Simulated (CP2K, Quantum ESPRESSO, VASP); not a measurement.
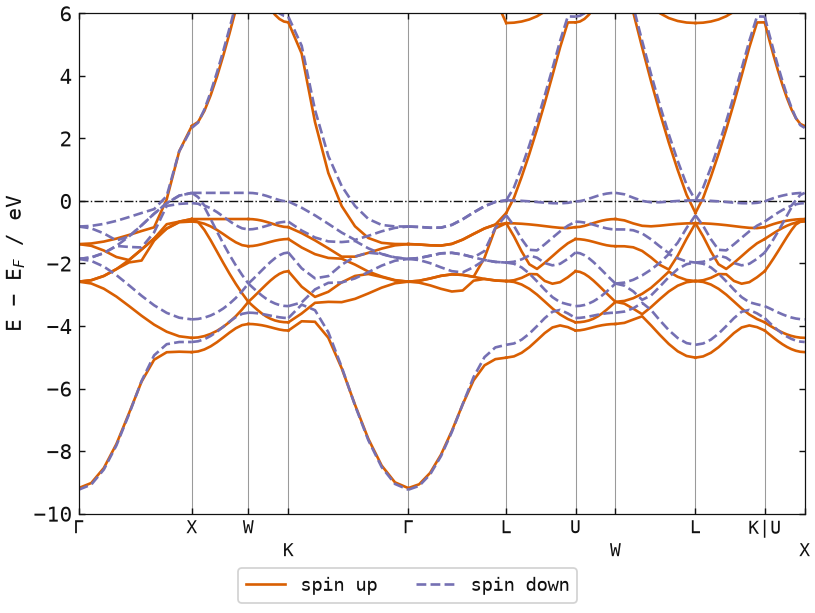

Band structure. Energies are counted from the Fermi level.

Question: Which system does the plot belong to?
A. RuP₂, space group Pnnm (No. 58), 6 atoms in the cell (a = 5.12 Å, b = 5.89 Å, c = 2.87 Å, α = 90.00°, β = 90.00°, γ = 90.00°); PBEsol
B. anatase TiO₂, space group I4_1/amd, 6 atoms in the primitive cell (a = 3.784 Å, c = 9.515 Å (tetragonal axes)); PBEsol
C. fcc Ni, space group Fm-3m (No. 225), 1 atom in the primitive cell (cubic a = 3.499 Å); PBE

Answer: C. A metal: 1 spin-up and 3 spin-down bands cross the Fermi level along this path. At W the nearest levels lie 0.58 eV below and 0.26 eV above the Fermi level. A face-centred cubic lattice: the path Γ–X–W–K–Γ–L–U–W–L–K|U–X runs through the special points of its Brillouin zone.

Method: PBE, VASP PAW PBE potentials, release 64 (Ni), collinear spin, ferromagnetic start, no spin-orbit coupling, 4×4×4 k mesh, 520 eV cutoff, Gaussian smearing of 0.1 eV (VASP 6.6.1).

The run ends ferromagnetic, with 0.59 μB a cell. The k mesh is coarse (spacing up to 0.78 Å⁻¹), so the values aren't converged. The cell was derived from a database entry in an earlier step, so it needn't be the measured one. Bands are joined in order of energy, so crossings between the computed points show as kinks or gaps.

Wall time: PBEsol band structure in Quantum ESPRESSO (6 atoms), 4.5 min on 2 MPI ranks of AMD EPYC 7R43 (Zen 3). The hosts were shared with other jobs.
